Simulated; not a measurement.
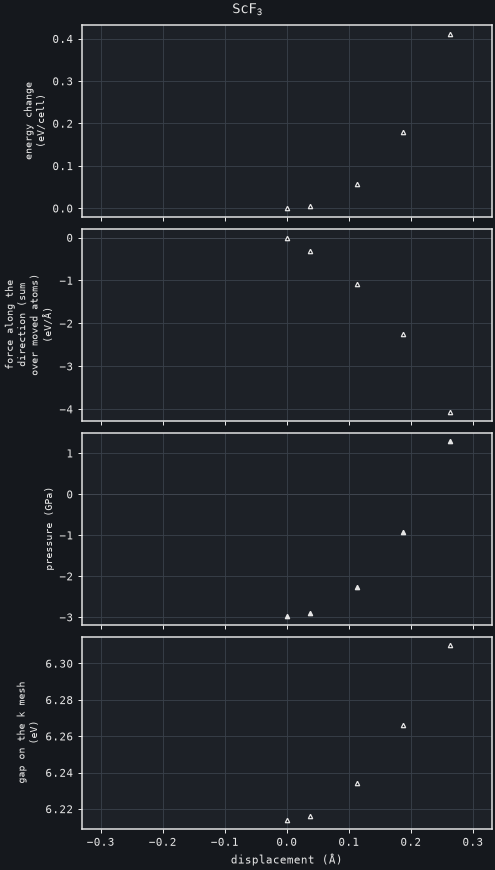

The plot gives the computed energy change, force along the direction (sum over moved atoms), pressure and gap on the k mesh against displacement for ScF₃, space group Pm-3m (No. 221).

Starting cell:
```
CELL_PARAMETERS angstrom
4.01245 0.00000 0.00000
0.00000 4.01245 0.00000
0.00000 0.00000 4.01245
ATOMIC_POSITIONS crystal
Sc 0.00000 0.00000 0.00000
F 0.50000 0.00000 0.00000
F 0.00000 0.50000 0.00000
F 0.00000 0.00000 0.50000
```

Calculation: all atoms of one element of a crystal moved along a line, all else fixed, by plane-wave density functional theory with PAW datasets, free energies less that of the undisturbed cell, pressure positive in compression; scalar-relativistic. Level: LDA, no spin polarisation.

| setting | value |
| --- | --- |
| wave cutoff | 420 eV |
| k mesh | 6×6×6 |
| occupations | Gaussian |
| smearing width | 0.05 eV |
| k shift | (0, 0, 0) (mesh steps) |
| start | as given |
| moved element | Sc |
| direction | (1, 0, 0) (Cartesian unit vector) |

The points at displacement −0.225, −0.075, 0.15 and 0.3 follow from computed ones by symmetry.

The points at displacement −0.3000 Å, −0.2250 Å, −0.1500 Å, −0.0750 Å, 0.0750 Å, 0.1500 Å, 0.2250 Å and 0.3000 Å are left out of the plot. What values does the calculation give there?

```
displacement (Å)  energy change (eV/cell)  force along the direction (sum over moved atoms) (eV/Å)  pressure (GPa)  gap on the k mesh (eV)
         -0.3000                   0.5869                                                      5.3           2.764                   6.334
         -0.2250                   0.2787                                                      3.1           0.070                   6.287
         -0.1500                   0.1077                                                      1.6          -1.682                   6.248
         -0.0750                   0.0245                                                      0.7          -2.659                   6.223
          0.0750                   0.0245                                                     -0.7          -2.659                   6.223
          0.1500                   0.1077                                                     -1.6          -1.682                   6.248
          0.2250                   0.2787                                                     -3.1           0.070                   6.287
          0.3000                   0.5869                                                     -5.3           2.764                   6.334
```

Keep in mind: reference crystal is not relaxed.

Timing: 9 of the runs behind this (LDA single point; inputs of 4 atoms) took 1.6 to 5.9 s of wall time each (median 4.2 s), on one thread of Arm Neoverse V2. Launch command: `dft run input.yaml --threads 1 --pin off --max-ram 2560MiB --backend cpu --events-out ev --progress --plain --runs-dir out`. The hosts were shared, and the program was a development build.
